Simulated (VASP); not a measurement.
System: NaFeO₂, space group R-3m, 4 atoms in the primitive cell; a = 3.018 Å, c = 16.011 Å (hexagonal axes). A Hubbard U on Fe d is varied; the state is ferromagnetic throughout. Level of theory: PBE, VASP PAW PBE potentials, release 64 (Fe, Na_pv, O), collinear spin, ferromagnetic start, no spin-orbit coupling, 7×7×7 k mesh in the self-consistent step, 520 eV cutoff; code VASP 6.6.1.

Question: How will the gap change from U = 0 to 8 eV?

Answer: At U = 0 eV there is no gap on the mesh; one opens between U = 0 and 2 eV and reaches 3.17 eV at U = 8 eV. It grows by about 0.42 eV for each eV of U. The largest site moment rises from 3.99 to 4.58 μB.

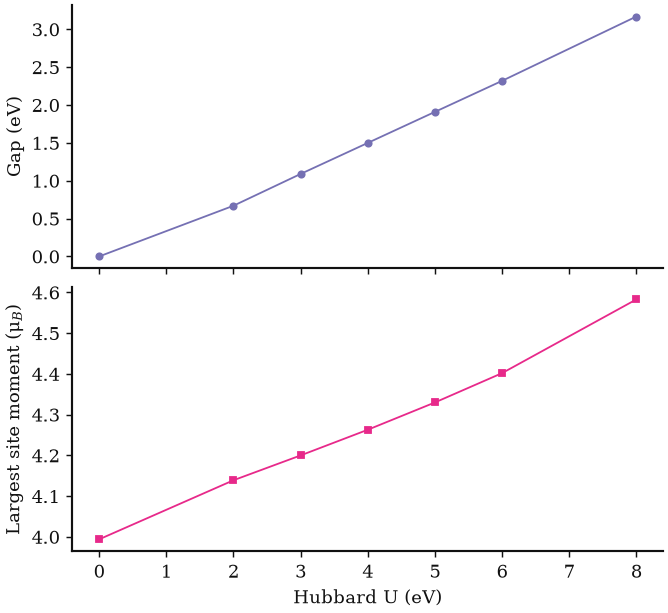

Band gap on the k mesh and largest site moment against U.

| U (eV) | gap (eV) | moment (μB) |
| --- | --- | --- |
| 0 | none | 3.99 |
| 2 | 0.67 | 4.14 |
| 3 | 1.09 | 4.20 |
| 4 | 1.50 | 4.26 |
| 5 | 1.91 | 4.33 |
| 6 | 2.32 | 4.40 |
| 8 | 3.17 | 4.58 |

A cell with one magnetic atom can't hold antiferromagnetic order, which such compounds often take. The cell is a database's computed one. Semilocal functionals often make such compounds metallic where correlation or magnetic order opens a gap, which also shifts bond lengths. The size of a U depends on the program's projectors, so values don't carry over to other programs.

Timing: 7 timed runs behind this (inputs of 4 atoms) took 4.7 to 7.2 min of wall time each (median 6.8 min), on one MPI rank of Intel Xeon 6975P-C (Granite Rapids). Launch command: `mpirun -np 1 vasp_std > vasp.out`. The hosts were shared, so the times are rough.
